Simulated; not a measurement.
# Energy of Cs2O along a strain of the cell

System: Cs2O (R-3m, 3 atoms in the cell).
Method: DFT PBE, scalar-relativistic, plane waves, PAW, no spin polarisation.

The 5 runs differ only in the geometry, by a strain of the cell at fixed fractional positions. Against run 3, the strain is εzz = η. The structure derives from an entry of the Crystallography Open Database.

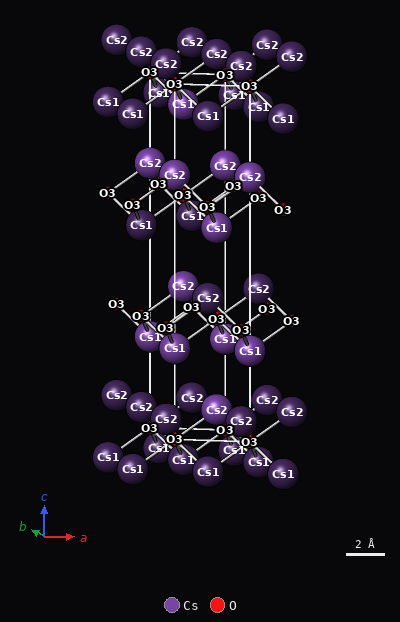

Figure 1. The structure of run 3 (ball-and-stick view of the cell 3 times as large as that of the calculation, set on its symmetry axes, seen slightly off an axis; neighbours outside the cell are drawn fainter; atoms are numbered from 1 in the order of the input).

## Input of run 3
```yaml
crystal:
  lattice:
    - [2.0215991529, 1.1671708151, 6.33]
    - [-2.0215991529, 1.1671708151, 6.33]
    - [0.0, -2.3343416302, 6.33]
  atoms:
    - { symbol: Cs, position: [0.256, 0.256, 0.256] }
    - { symbol: Cs, position: [0.744, 0.744, 0.744] }
    - { symbol: O, position: [0.0, 0.0, 0.0] }
basis:
  ecutwfc: 420
kpoints:
  mp_grid: { grid: [9, 9, 9] }
hamiltonian:
  xc: pbe
scf:
  occupations: { method: gaussian, width: 0.05 }
output:
  forces: true
  stress: true
  eigenvalues: true
```

Lattice vectors (Å) and fractional positions of run 3:
```
   2.021599    1.167171    6.330000
  -2.021599    1.167171    6.330000
   0.000000   -2.334342    6.330000
Cs  0.256000  0.256000  0.256000
Cs  0.744000  0.744000  0.744000
O   0.000000  0.000000  0.000000
```

Run 4 differs from it as follows:
```diff
-    - [2.0215991529, 1.1671708151, 6.33]
-    - [-2.0215991529, 1.1671708151, 6.33]
-    - [0.0, -2.3343416302, 6.33]
+    - [2.0215991529, 1.1671708151, 6.48825]
+    - [-2.0215991529, 1.1671708151, 6.48825]
+    - [0.0, -2.3343416302, 6.48825]
```

## Results, with one run withheld

```csv
run,strain parameter η (%),"free energy per atom, from the lowest run given (meV)",pressure (GPa),gap on the mesh (eV)
1,−5.0000,80.68,6.36,1.72
2,−2.5000,51.79,5.19,1.62
3,0.0000,28.83,4.13,1.53
4,2.5000,?,?,?
5,5.0000,0.00,2.32,1.35
```

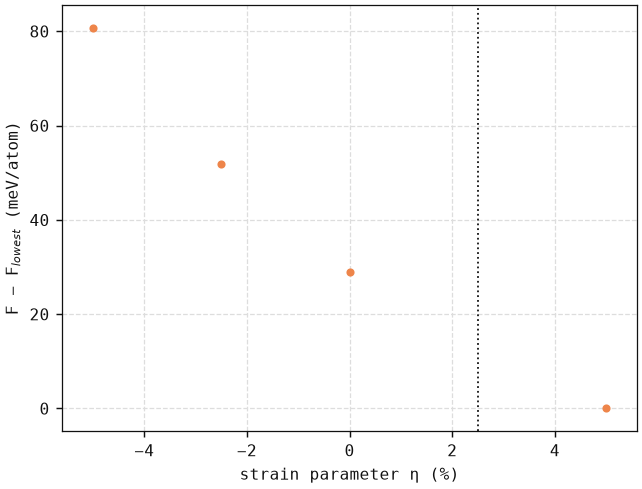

Figure 2. Free energy per atom of the runs given; the dotted line marks run 4.

What should run 4 give?

A quadratic polynomial in the coordinate, fitted to the 4 runs given, misses them by at most 0.05 meV per atom. With x = η + 0.6250, it reads F = 34.013 − 8.6425 x + 0.46167 x² (meV per atom). At run 4 it gives 11.51 meV per atom, and the run itself gives 11.63. The fit has no minimum inside this range. The gap on the mesh goes, without turning, from 1.72 eV in run 1 to 1.35 eV in run 5; run 4 has 1.44 eV. These are gaps of this functional on this mesh, which can miss the band edges; they aren't the measured gap.

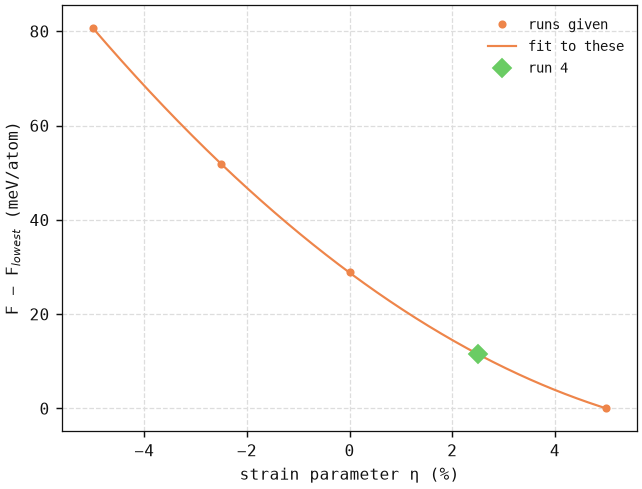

Figure 3. The fit and the withheld run.

## Output, shortened to warnings, some set-up lines, iterations and results (run 4)
```
Basis set: ecut = 420 eV, 1779 PW (Γ), FFT grids on a1−a3, a2−a3, a3, exchange–correlation on 60×60×96 points (8 copies of the dense FFT grid, shifted against one another)
Symmetry: 12 space group operations
k-points: 85 of 729
Initial density: superposition of atomic densities (neutral atoms: chi_scale 0, normalization atom), corrected by the library's trained network
[...]
SCF iter   1: F=—  HF=-11909.304900 eV  |F-HF|=—  |Δ(HF+E_count)|=         —  Δρ=5.16e-3  dr2=4.26e-2  ethr=1.77e-3  ⟨swp⟩=8.4  Hψ=8146  notcnv=0
SCF iter   2: F=—  HF=-11909.317938 eV  |F-HF|=—  |Δ(HF+E_count)|=   1.30e-2  Δρ=1.03e-2  dr2=1.14e-1  ethr=1.78e-4  ⟨swp⟩=2.7  Hψ=3343  notcnv=0  recentre
SCF iter   3: F=—  HF=-11909.298169 eV  |F-HF|=—  |Δ(HF+E_count)|=   1.98e-2  Δρ=1.06e-3  dr2=1.37e-3  ethr=1.78e-4  ⟨swp⟩=2.0  Hψ=2553  notcnv=0
SCF iter   4: F=—  HF=-11909.298515 eV  |F-HF|=—  |Δ(HF+E_count)|=   3.46e-4  Δρ=2.34e-4  dr2=1.22e-4  ethr=5.71e-6  ⟨swp⟩=2.3  Hψ=3022  notcnv=0
SCF iter   5: F=—  HF=-11909.298486 eV  |F-HF|=—  |Δ(HF+E_count)|=   2.92e-5  Δρ=1.12e-4  dr2=1.08e-5  ethr=5.09e-7  ⟨swp⟩=2.2  Hψ=2035  notcnv=0
SCF iter   6: F=—  HF=-11909.298488 eV  |F-HF|=—  |Δ(HF+E_count)|=   1.46e-6  Δρ=2.12e-5  dr2=3.03e-7  ethr=4.52e-8  ⟨swp⟩=2.0  Hψ=2104  notcnv=0
SCF iter   7: F=—  HF=-11909.298488 eV  |F-HF|=—  |Δ(HF+E_count)|=   7.14e-7  Δρ=7.10e-6  dr2=1.42e-7  ethr=4.17e-10  ⟨swp⟩=6.5  Hψ=6863  notcnv=0
SCF iter   8: F=-11909.298488 eV  HF=-11909.298488 eV  |F-HF|=8.79e-10  |Δ(HF+E_count)|=   3.59e-8  Δρ=1.02e-6  dr2=1.80e-9  ethr=4.17e-10  ⟨swp⟩=4.0  Hψ=4719  notcnv=0
SCF 1 converged in 8 iterations: F = -11909.298488 eV  dr2 = 1.80e-9
SCF converged after 8 iterations
Free energy (F): -11909.298488 eV
Harris-Foulkes:  -11909.298488 eV  (|F-HF|=8.79e-10)
Internal energy: -11909.298488 eV  (E = F + TS)
E sigma→0 (E₀):  -11909.298488 eV
Fermi energy:    7.630795 eV
--- Per-component energies (eV) ---
  E_band       = -48.370920
  E_kinetic    = 463.880574
  E_local      = -933.969676  (includes V_loc(G=0)·N_el)
  E_nonlocal   = 108.937937
  E_hartree    = 370.486858
  E_xc         = -425.794577
  E_vxc        = -351.749745  (∫ρ·V_xc dr)
  E_paw        = -10291.021249  (= ΣΔE_a)
  E_vpaw       = -76.447367  (= ΣTr[D̂ρ^β])
  E_aug_tail   = 0.002375  (compensation charges beyond the density's cutoff)
  E_ewald      = -1201.820730
  E_smearing   = -0.000000  (= −TS)
  E_closure    = 0.000000  (closes the sum)
  Σ components = -11909.298488   (vs F -11909.298488, Δ=0.00e0)
--- Forces (eV/Å), atoms counted from 1 ---
  atom   1  Cs     0.00000000    -0.00000000    -0.26765188
  atom   2  Cs     0.00000000     0.00000000     0.26765188
  atom   3  O     -0.00000000     0.00000000     0.00000000
  max |Σ_I F_I| component: 1.11e-16 eV/Å
--- Stress (GPa, compression-positive) ---
        3.227511       0.000000       0.000000
        0.000000       3.227511       0.000000
        0.000000       0.000000       3.085289
  P = ⅓ Tr σ = 3.1801 GPa (31.801 kbar)
```

Cost: 5 timed runs behind this (PBE single point; inputs of 3 atoms) took 2.6 to 3.1 s of wall time each (median 2.8 s), on one thread (processor not recorded). The program was a development build.
